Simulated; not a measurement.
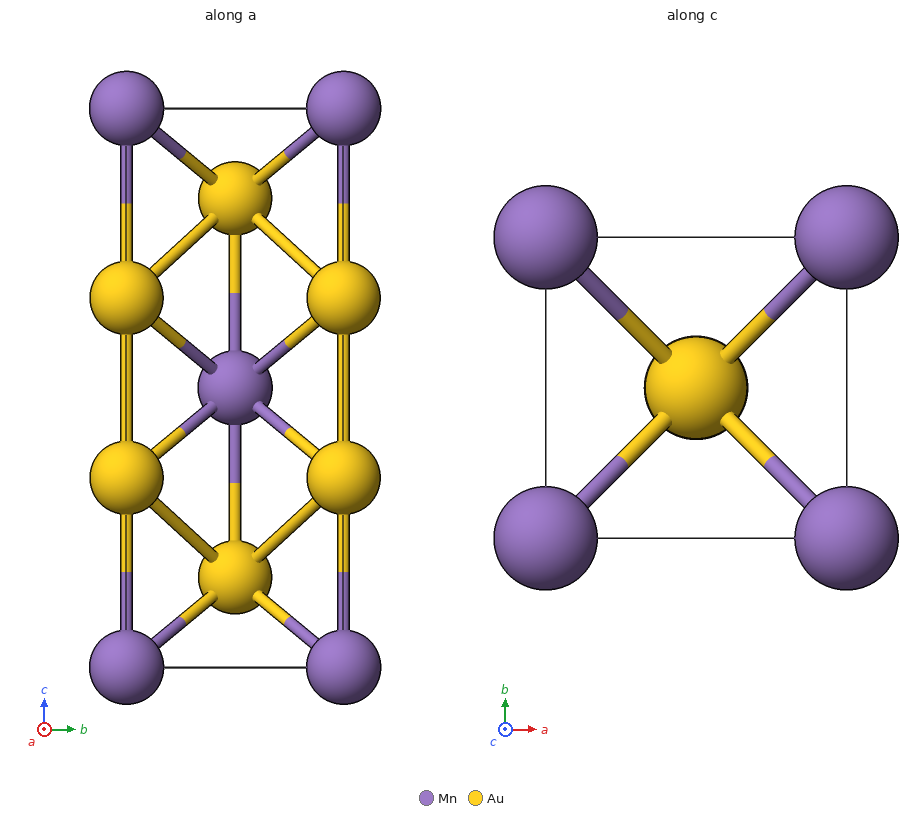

An orthographic ball-and-stick view of the structure, along the a axis and along the c axis. The conventional unit cell is outlined; an atom on or near a face, edge or corner is repeated at each equivalent position.

MnAu$_{2}$, space group I4/mmm (No. 139), a = 3.34 Å, b = 3.34 Å, c = 8.60 Å, α = 90.00°, β = 90.00°, γ = 90.00°.

The calculation used an electronic-structure code, DFT PBEsol, scalar-relativistic, plane waves, PAW, with plane waves up to 420 eV, Brillouin-zone sampling on a 10×10×4 mesh, Gaussian smearing of 0.1 eV, collinear spins. The state is ferromagnetic, in a cell of 6 atoms.

Question: Is the electronic structure metallic or gapped?

Answer: A metal: bands cross the Fermi level.

Question: Under what pressure is the structure?

Answer: The computed pressure is 0.1 GPa, close to zero.

It goes back to a structure listed in the Materials Project. Earlier steps of the study may have refined or changed the cell and positions. It went into a calculation with the program.

Time and hardware: a run of the PBEsol single point behind this (6 atoms in its input) took 24 s (wall time) on one thread (processor not recorded). Launch command: `dft run input.yaml --threads 1 --pin off --max-ram 1331MiB --backend cpu --events-out ev --progress --plain --runs-dir out`. The program was a development build.
